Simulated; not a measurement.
ZrN: geometry relaxation (part 1 of 2)

System: ZrN (Fm-3m, 2 atoms in the cell).
Method: DFT PBEsol, scalar-relativistic, plane waves, PAW, no spin polarisation.

The structure derives from an entry of the Crystallography Open Database. Figures and captions count atoms from 1; the log counts them from 0 in places.

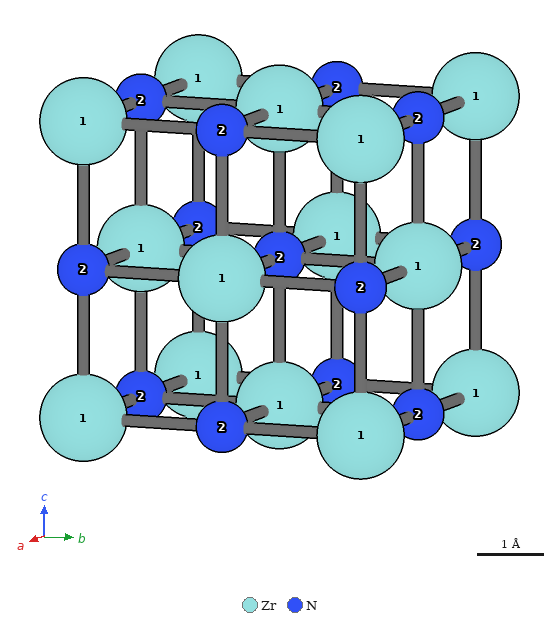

**Figure 1.** The input geometry (ball-and-stick view of the cell 4 times as large as that of the calculation, set on its symmetry axes, seen slightly off an axis; atoms are numbered from 1 in the order of the input). An atom can appear more than once, as a periodic image. Near neighbours in the periodic cell (some may lie outside the picture): Zr has 6 N at 2.28 Å; N has 6 Zr at 2.28 Å.

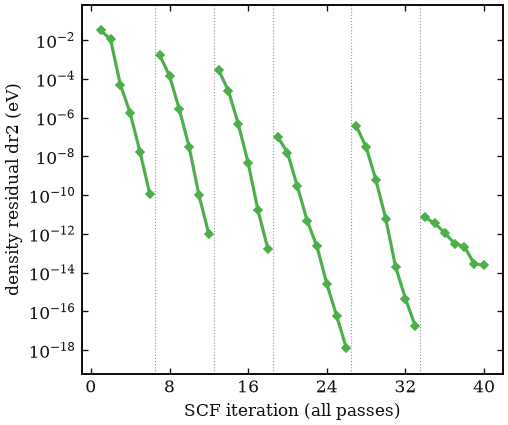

**Figure 2.** Convergence of the self-consistent field: density residual dr2 against the SCF iteration. The dotted lines part the SCF passes of the relaxation: geometry steps, rejected trials and re-solves on a re-selected basis. The 6 passes take 6 to 8 iterations each, 40 in all.

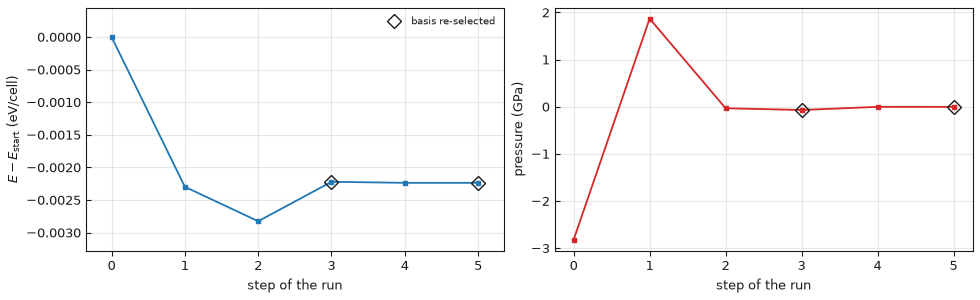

**Figure 3.** Progress of the relaxation, step by step (the first geometry is step 0 here and step 1 in the log). No atom moves by more than 0.005 Å relative to the cell. The volume changes by −1.1 %, with a = b = c 4.568 → 4.552 Å (−0.4 %). Distances before and after: Zr1–Zr1 3.230 → 3.219 Å, Zr1–N2 2.284 → 2.276 Å. The space group stays Fm-3m (No. 225). The energy falls by 2.2 meV per cell of the calculation in 3 geometry steps. All forces vanish by symmetry, so only the cell relaxes. The pressure goes from −2.82 to 0.00 GPa. 1 further SCF at an unchanged geometry re-selected the plane-wave basis for the new cell. The energy change given includes the shifts at the re-selections in mid-walk, which come without any move. A last SCF at the same geometry on a re-selected plane-wave basis shifts the energy by next to nothing (0.0 meV per cell of the calculation). (Atoms are counted from 1 in the order of the input.)

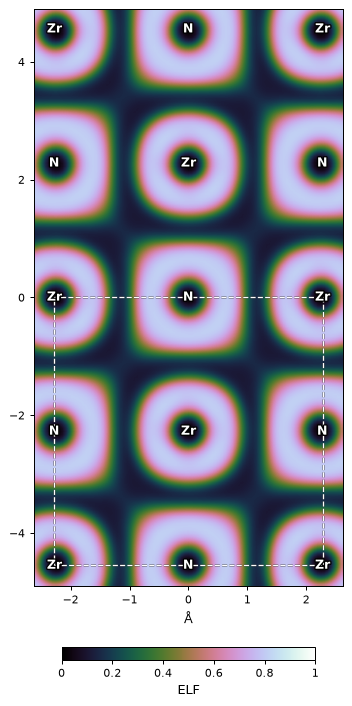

**Figure 4.** Electron localisation function on the (100) plane of the conventional cell. Atoms in the plane: Zr and N. Zr–N (2.28 Å): the ELF peaks at about 0.80 in the valence shell of N, 0.7 Å from its nucleus, and drops to about 0.15 between the two atoms (a polar contact without a shared pair, in a metal). Zr–Zr (3.22 Å): the ELF is about 0.15 at the midpoint; no shared electron pair. The strong features right at Zr lie inside the PAW spheres (semicore, d or f shells) and say nothing about bonding. The plotted fields are those of the smooth pseudo-waves, so they aren't physical inside the PAW spheres.

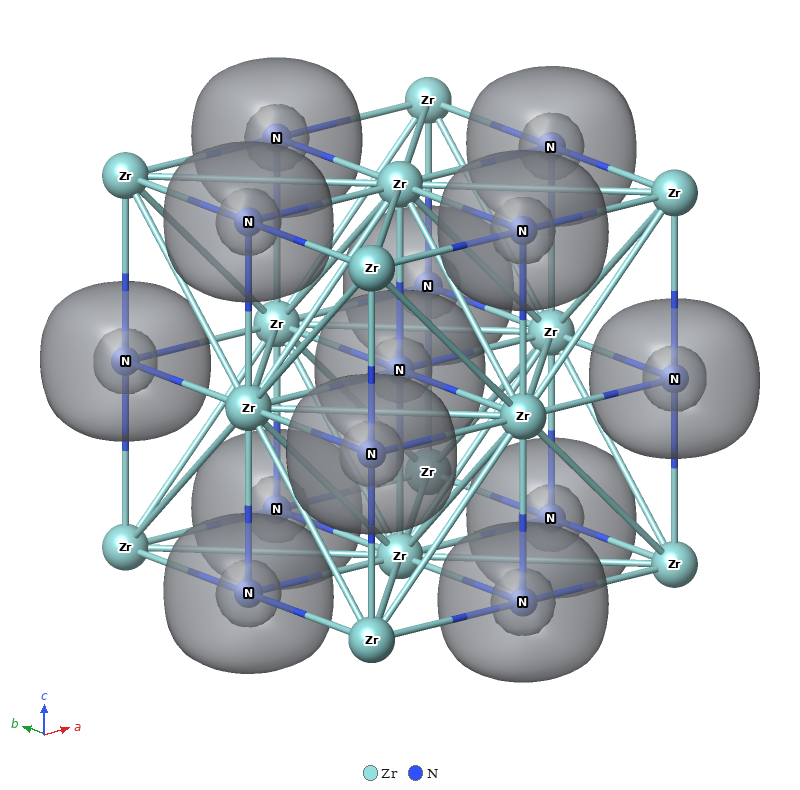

**Figure 5.** Isosurface of the ELF at 0.6 (grey), seen at an oblique angle. Core shells and regions of very low density are left out. Sticks mark near contacts. The outline is the cell set on symmetry axes. Values along some short contacts: Zr–N (2.28 Å): the ELF peaks at about 0.80 in the valence shell of N, 0.7 Å from its nucleus, and drops to about 0.15 between the two atoms; a polar contact without a shared pair, in a metal. Zr–Zr (3.22 Å): the ELF is about 0.15 at the midpoint; no localised pair between them.

These pictures come from the run below.

## Input
```yaml
crystal:
  lattice:
    - [0.0, 2.28423, 2.28423]
    - [2.28423, 0.0, 2.28423]
    - [2.28423, 2.28423, 0.0]
  atoms:
    - { symbol: Zr, position: [0.0, 0.0, 0.0] }
    - { symbol: "N", position: [0.5, 0.5, 0.5] }
basis:
  ecutwfc: 420
kpoints:
  mp_grid: { grid: [16, 16, 16] }
hamiltonian:
  xc: pbesol
scf:
  occupations: { method: gaussian, width: 0.1 }
output:
  forces: true
  stress: true
  eigenvalues: true
  write_density: true
  write_potential: true
  elf: true
  volumetric_format: npy
relax:
  adjacent_minimum: "off"
  f_tol: 0.005
  max_steps: 80
  cell: { stress_tol: 0.05 }
```

Launched with:
```bash
dft run input.yaml --threads 4 --pin off --max-ram 10240MiB --backend cpu --events-out ev --progress --plain --runs-dir out
```

## What the program printed
```
Engine: dft, x86_64-unknown-linux-gnu
Pseudopotentials: kind: paw
Pseudopotential: Zr, paw, valence charge 12, recommended cutoff 420 eV (normal), Zr.paw
Pseudopotential: N, paw, valence charge 5, recommended cutoff 420 eV (normal), N.paw
Functional definition: PBEsol
  exchange = pbesol_x
  correlation = pbesol_c
Crystal: 2 atoms, lattice volume = 23.837 Å³
Basis set: ecut = 420 eV, 459 PW (Γ), exchange–correlation on 48×48×48 points (8 copies of the dense FFT grid, shifted against one another)
Bands: 13, of which v1, the nominal top of the filled ones, is band 9 counted from 1 (8 counted from 0)
Symmetry: 48 space group operations
Space group: Fm-3m (ITA 225), of the structure as read, at distance tolerance 2.9e-5 Å
k-points: 145 of 4096
Non-local potential: Zr, projectors of the file, l = 0: 3, l = 1: 2, l = 2: 2, l = 3: 2
Non-local potential: N, projectors of the file, l = 0: 2, l = 1: 2, l = 2: 1
PAW form: soft (Blöchl's): semilocal exchange-correlation on the pseudo side does not see the compensation charge
PAW frozen core: Zr, regenerated for the run's functional, and the local potential with it (the file was generated under x = pbe(κ = 0.804, μ = 0.2195149727645171), c = pbe(β = 0.06672455060314922))
PAW frozen core: N, regenerated for the run's functional, and the local potential with it (the file was generated under x = pbe(κ = 0.804, μ = 0.2195149727645171), c = pbe(β = 0.06672455060314922))
PAW one-centre angular grid: Zr, 590 points (default); XC on 64 Gauss nodes
PAW one-centre angular grid: N, 110 points (default); XC on 64 Gauss nodes
Initial density: superposition of atomic densities (neutral atoms: chi_scale 0, normalization atom), corrected by the library's trained network
Initial wavefunctions: pseudopotential atomic-orbital guess
Functional: x = pbesol(κ = 0.804, μ = 0.12345679012345678), c = pbesol(β = 0.046)
SCF iter   1: F=—  HF=-4510.982971 eV  |F-HF|=—  |Δ(HF+E_count)|=         —  Δρ=1.16e-2  dr2=3.22e-2  ethr=1.77e-3  ⟨swp⟩=5.0  Hψ=9164  notcnv=0
preconditioner: auto → none  [metal: Δε(μ)=0.013 eV  Ē_g=18.849 eV  σ=0.100 eV  W_gap=0.07  n_scr=8 (ndim 8)  ℏωp=29.5 eV  f_vac=0.000  D(μ)=0.76/eV (n_scr^D=8)  sad-step TF]
SCF iter   2: F=—  HF=-4510.977576 eV  |F-HF|=—  |Δ(HF+E_count)|=   5.39e-3  Δρ=6.44e-3  dr2=1.12e-2  ethr=1.89e-4  ⟨swp⟩=1.0  Hψ=3045  notcnv=0
SCF iter   3: F=—  HF=-4510.975095 eV  |F-HF|=—  |Δ(HF+E_count)|=   2.48e-3  Δρ=6.34e-4  dr2=5.19e-5  ethr=6.57e-5  ⟨swp⟩=2.0  Hψ=2278  notcnv=0  defer=1
SCF iter   4: F=—  HF=-4510.975078 eV  |F-HF|=—  |Δ(HF+E_count)|=   1.70e-5  Δρ=8.73e-5  dr2=1.74e-6  ethr=3.05e-7  ⟨swp⟩=2.1  Hψ=2900  notcnv=0  defer=1
iter 5 did not close the SCF: its close was put off for the readings that it lacked (scf_convergence_deferred on its scf_iter line)
SCF iter   5: F=-4510.975078 eV  HF=-4510.975078 eV  |F-HF|=8.88e-9  |Δ(HF+E_count)|=   2.61e-7  Δρ=1.12e-5  dr2=1.73e-8  ethr=1.02e-8  ⟨swp⟩=2.7  Hψ=2826  notcnv=0  defer=1
SCF iter   6: F=-4510.975078 eV  HF=-4510.975078 eV  |F-HF|=2.46e-11  |Δ(HF+E_count)|=   4.43e-9  Δρ=1.03e-6  dr2=1.13e-10  ethr=1.02e-10  ⟨swp⟩=6.1  Hψ=10284  notcnv=0
SCF 1 converged in 6 iterations: F = -4510.975078 eV  dr2 = 1.13e-10
  greatest PAW one-centre occupation: 0.996 electrons in one spin orbital (limit 2), on the Zr atom at site 0 (counted from 0), in its partial waves of l = 0
relax step   1: F+E_penalty+E_count = -4510.97507776 eV  Δ(F+E_penalty+E_count) = +0.000e0 eV  max|allowed force component| = 4.286e-29 eV/Å  Δτ_max = 0.0000 Å  P = -2.819 GPa  Ω = 23.837 Å³  (6 SCF iters, dr2 threshold 1.00e-7 eV, accepted)
Crystal: 2 atoms, lattice volume = 23.427 Å³
Initial density: handed on by an earlier stage of this run
Initial wavefunctions: those handed on with the density
iter 1 solved again at ethr=1.12e-5 eV; its pass at ethr=3.10e-3 eV (dr2=1.91e-3 eV) is discarded
SCF iter   1: F=—  HF=-4510.977789 eV  |F-HF|=—  |Δ(HF+E_count)|=         —  Δρ=2.63e-3  dr2=1.76e-3  ethr=1.12e-5  ⟨swp⟩=1.0  Hψ=10575  notcnv=0
preconditioner: auto → none  [metal: Δε(μ)=0.016 eV  Ē_g=19.000 eV  σ=0.100 eV  W_gap=0.09  n_scr=8 (ndim 8)  ℏωp=29.7 eV  f_vac=0.000  D(μ)=0.74/eV (n_scr^D=0)]
SCF iter   2: F=—  HF=-4510.977410 eV  |F-HF|=—  |Δ(HF+E_count)|=   3.79e-4  Δρ=6.80e-4  dr2=1.45e-4  ethr=1.04e-5  ⟨swp⟩=2.1  Hψ=2202  notcnv=0
SCF iter   3: F=—  HF=-4510.977376 eV  |F-HF|=—  |Δ(HF+E_count)|=   3.42e-5  Δρ=1.15e-4  dr2=2.72e-6  ethr=8.53e-7  ⟨swp⟩=2.0  Hψ=2187  notcnv=0
iter 4 did not close the SCF: its close was put off for the readings that it lacked (scf_convergence_deferred on its scf_iter line)
SCF iter   4: F=-4510.977375 eV  HF=-4510.977375 eV  |F-HF|=1.95e-9  |Δ(HF+E_count)|=   3.41e-7  Δρ=1.65e-5  dr2=3.07e-8  ethr=1.60e-8  ⟨swp⟩=2.2  Hψ=2671  notcnv=0
iter 5 did not close the SCF: its close was put off for the readings that it lacked (scf_convergence_deferred on its scf_iter line)
SCF iter   5: F=-4510.977375 eV  HF=-4510.977375 eV  |F-HF|=6.55e-11  |Δ(HF+E_count)|=   5.16e-9  Δρ=1.15e-6  dr2=9.79e-11  ethr=1.81e-10  ⟨swp⟩=2.1  Hψ=2670  notcnv=0
SCF iter   6: F=-4510.977375 eV  HF=-4510.977375 eV  |F-HF|=2.73e-12  |Δ(HF+E_count)|=  7.19e-11  Δρ=1.25e-7  dr2=9.98e-13  ethr=1.00e-12  ⟨swp⟩=4.1  Hψ=8006  notcnv=0
SCF 2 converged in 6 iterations: F = -4510.977375 eV  dr2 = 9.98e-13
relax step   2: F+E_penalty+E_count = -4510.97737526 eV  Δ(F+E_penalty+E_count) = -2.298e-3 eV  max|allowed force component| = 4.207e-30 eV/Å  Δτ_max = 0.0000 Å  P = +1.870 GPa  Ω = 23.427 Å³  energy of the carried Pulay correction = +9.949e-4 eV  (6 SCF iters, dr2 threshold 2.00e-7 eV, accepted)
Crystal: 2 atoms, lattice volume = 23.589 Å³
iter 1 solved again at ethr=1.86e-6 eV; its pass at ethr=3.10e-3 eV (dr2=3.17e-4 eV) is discarded
SCF iter   1: F=—  HF=-4510.977973 eV  |F-HF|=—  |Δ(HF+E_count)|=         —  Δρ=1.06e-3  dr2=2.91e-4  ethr=1.86e-6  ⟨swp⟩=1.2  Hψ=10318  notcnv=0
preconditioner: auto → none  [metal: Δε(μ)=0.013 eV  Ē_g=18.939 eV  σ=0.100 eV  W_gap=0.07  n_scr=8 (ndim 8)  ℏωp=29.6 eV  f_vac=0.000  D(μ)=0.75/eV (n_scr^D=8)]
SCF iter   2: F=—  HF=-4510.977911 eV  |F-HF|=—  |Δ(HF+E_count)|=   6.20e-5  Δρ=2.75e-4  dr2=2.40e-5  ethr=1.71e-6  ⟨swp⟩=2.1  Hψ=2190  notcnv=0
SCF iter   3: F=—  HF=-4510.977903 eV  |F-HF|=—  |Δ(HF+E_count)|=   7.69e-6  Δρ=4.65e-5  dr2=4.66e-7  ethr=1.41e-7  ⟨swp⟩=2.0  Hψ=2182  notcnv=0
iter 4 did not close the SCF: its close was put off for the readings that it lacked (scf_convergence_deferred on its scf_iter line)
SCF iter   4: F=-4510.977903 eV  HF=-4510.977903 eV  |F-HF|=4.08e-10  |Δ(HF+E_count)|=   6.07e-8  Δρ=6.56e-6  dr2=4.68e-9  ethr=2.74e-9  ⟨swp⟩=2.1  Hψ=2412  notcnv=0
iter 5 did not close the SCF: its close was put off for the readings that it lacked (scf_convergence_deferred on its scf_iter line)
SCF iter   5: F=-4510.977903 eV  HF=-4510.977903 eV  |F-HF|=9.09e-12  |Δ(HF+E_count)|=  9.50e-10  Δρ=4.93e-7  dr2=1.63e-11  ethr=2.75e-11  ⟨swp⟩=2.5  Hψ=2965  notcnv=0
SCF iter   6: F=-4510.977903 eV  HF=-4510.977903 eV  |F-HF|=0.00e0  |Δ(HF+E_count)|=  1.09e-11  Δρ=4.65e-8  dr2=1.75e-13  ethr=1.00e-12  ⟨swp⟩=4.1  Hψ=7403  notcnv=0
SCF 3 converged in 6 iterations: F = -4510.977903 eV  dr2 = 1.75e-13
relax step   3: F+E_penalty+E_count = -4510.97790324 eV  Δ(F+E_penalty+E_count) = -5.280e-4 eV  max|allowed force component| = 3.008e-30 eV/Å  Δτ_max = 0.0000 Å  P = -0.031 GPa  Ω = 23.589 Å³  energy of the carried Pulay correction = +6.001e-4 eV  (6 SCF iters, dr2 threshold 2.00e-7 eV, accepted)
Initial wavefunctions: pseudopotential atomic-orbital guess (no wavefunctions were taken with the density)
iter 1 solved again at ethr=2.92e-8 eV; its pass at ethr=3.10e-3 eV (dr2=4.97e-6 eV) is discarded
```
